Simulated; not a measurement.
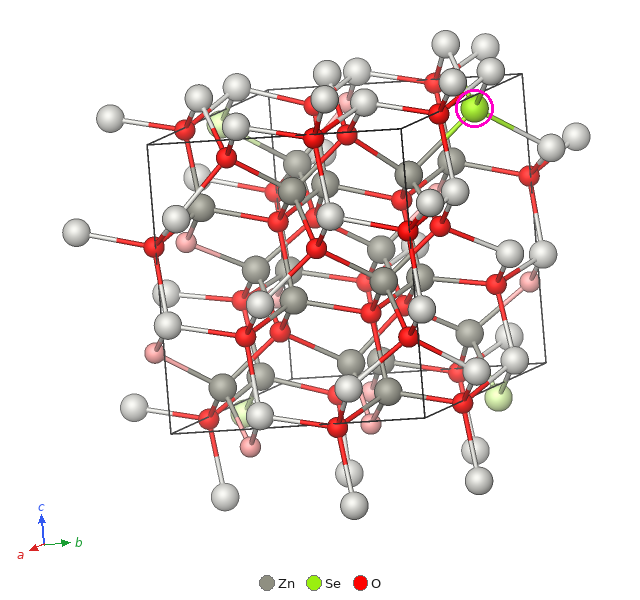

Crystal structure, ball-and-stick style, seen slightly off an axis. The simulation cell is outlined; an atom on or near a face, edge or corner is repeated at each equivalent position. Neighbours across the faces are drawn wherever a bond reaches them, in fainter colours.

Cell parameters: a = 7.764 Å, b = 7.764 Å, c = 7.764 Å, α = 78.63°, β = 78.63°, γ = 78.63°.

The composition is Zn18SeO17.

> Lattice type?

Rhombohedral (trigonal R) lattice; the crystal system is trigonal.

> Which atom does the ring mark, and what are its neighbours?

It is the only selenium atom in the cell, bonded to four Zn in a tetrahedral arrangement at about 2.3 Å.

> What does the coordination shell of O look like?

Each O has four Zn in a distorted tetrahedral arrangement at about 2.0 Å.

> In how many dimensions do the bonds extend?

The bonds build a three-dimensional framework.

> How highly coordinated are the atoms?

Going by the bonds shown, the numbers of neighbours are Zn 4.

Origin of the cell: a structure listed in the Materials Project, repeated into a supercell with a point defect put in. The atoms were relaxed in a fixed cell with the program, DFT PBE, scalar-relativistic, plane waves, PAW.

Time and hardware: the PBE relaxation behind this (36 atoms in its input) needed 46 s of wall time on 8 threads of Arm Neoverse V1, with a peak memory of 1.3 GiB. Command: `dft run input.yaml --threads 8 --pin off --max-ram 16384MiB --backend cpu --events-out ev --progress --plain --runs-dir out`. The host was shared, so the time is rough. The program was a development build.
